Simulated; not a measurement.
The input:

```
crystal:
  lattice:
    - [3.8926748893, 0.0, 0.0]
    - [-1.9463374447, 3.3711553428, 0.0]
    - [0.0, 0.0, 25.3296561479]
  atoms:
    - { symbol: P, position: [0.0, 0.0, 0.2960956105] }
    - { symbol: Ga, position: [0.3333333333, 0.6666666667, 0.3274655165] }
    - { symbol: P, position: [0.3333333333, 0.6666666667, 0.4215752348] }
    - { symbol: Ga, position: [0.6666666667, 0.3333333333, 0.4529451409] }
    - { symbol: P, position: [0.6666666667, 0.3333333333, 0.5470548591] }
    - { symbol: Ga, position: [0.0, 0.0, 0.5784247652] }
    - { symbol: P, position: [0.0, 0.0, 0.6725344835] }
    - { symbol: Ga, position: [0.3333333333, 0.6666666667, 0.7039043895] }
basis:
  ecutwfc: 420
kpoints:
  mp_grid: { grid: [9, 9, 1] }
hamiltonian:
  xc: pbe
scf:
  occupations: { method: fermi_dirac, width: 0.3 }
output:
  forces: true
  stress: true
  eigenvalues: true
efield:
  axis: 3
  dipole_correction: true
  ramp_width: 0.04
```

Run as:
```bash
dft run input.yaml --threads 1 --pin off --max-ram 2560MiB --backend cpu --events-out ev --progress --plain --runs-dir out
```

What does the potential across the slab give for the work function?

The work function is 3.94 eV at the right face and 5.80 eV at the left. The vacuum level is 1.86 eV higher at the left than at the right, so the slab carries a dipole along its normal; the ramp in the vacuum, at or near the edge of the plot, is the dipole correction that keeps each side flat. The outermost atoms are 10.3 Å apart, which leaves 15.0 Å of vacuum in a cell 25.3 Å high.

The atoms aren't at rest in this cell (largest force 0.5 eV/Å), so the relaxed material can differ.

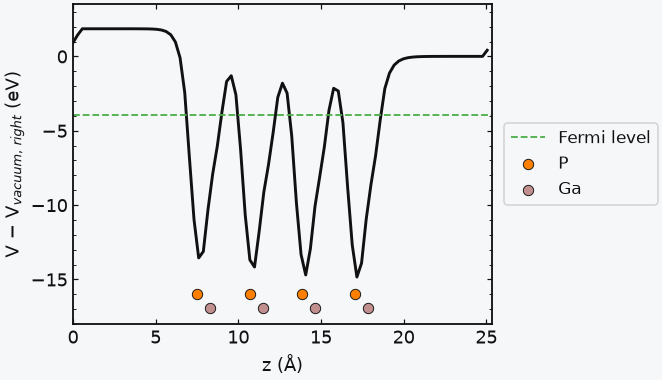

Plane-averaged electrostatic potential energy of an electron across the slab; circles at the bottom mark the heights of the atoms.

The PBE single point behind this (8 atoms in its input) needed 23 s of wall time on one thread of Arm Neoverse V1, with a peak memory of 0.52 GiB. The host was shared, and the program was a development build.
